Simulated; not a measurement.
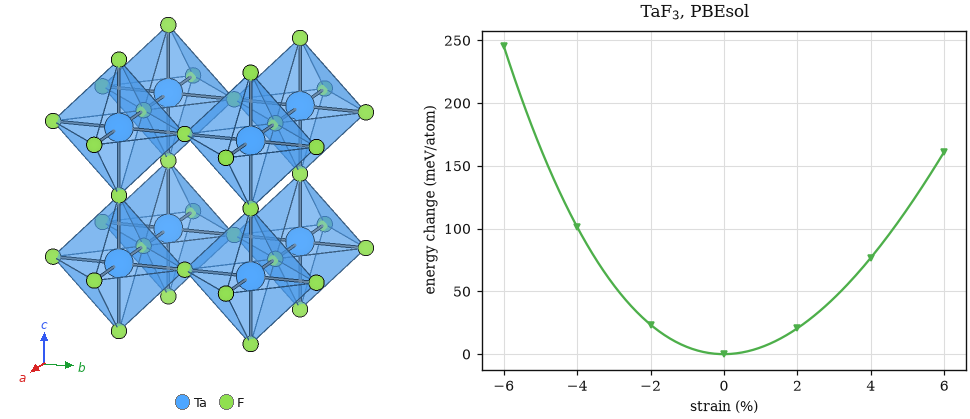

The plot gives the computed energy change against strain for TaF₃, space group Pm-3m (No. 221). The cell is drawn beside the plot.

Structure:
```
CELL_PARAMETERS angstrom
4.07551 0.00000 0.00000
0.00000 4.07551 0.00000
0.00000 0.00000 4.07551
ATOMIC_POSITIONS crystal
Ta 0.00000 0.00000 0.00000
F 0.50000 0.00000 0.00000
F 0.00000 0.50000 0.00000
F 0.00000 0.00000 0.50000
```

How it was computed, with an electronic-structure code: energy, stress and cell of a relaxed crystal along a series of strains, atoms and what the cell freedom names relaxed within the symmetry; stress is positive in compression; plane waves with PAW datasets, Γ-centred k mesh; energies extrapolated to zero smearing. Level: PBEsol, no spin polarisation.

- wave cutoff: 420 eV
- k mesh: 14×14×14
- occupations: Gaussian
- smearing width: 0.1 eV
- strain kind: isotropic
- cell freedom: cell held, all vectors scaled

From this curve and the settings, what does the calculation give for the volume change and stress xx at the same points?

The volume change rises from −16.94 % at strain −6 % to 19.10 % at 6 %. The stress xx falls from 32.56 GPa at strain −6 % to −13.52 GPa at 6 %, and changes sign near 0 %.

```
strain (%)  volume change (%)  stress xx (GPa)
        -6             -16.94            32.56
        -4             -11.53            18.65
        -2              -5.88             8.06
         0               0.00             0.01
         2               6.12            -6.00
         4              12.49           -10.39
         6              19.10           -13.52
```

Limits of the calculation: xc potential rough in thin density.

Time and hardware: 7 timed runs behind this (PBEsol single point; inputs of 4 atoms) took 9.4 to 13 s of wall time each (median 10 s), on one thread of Arm Neoverse V1. Launch command: `dft run input.yaml --threads 1 --pin off --max-ram 2560MiB --backend cpu --events-out ev --progress --plain --runs-dir out`. The hosts were shared, and the program was a development build.
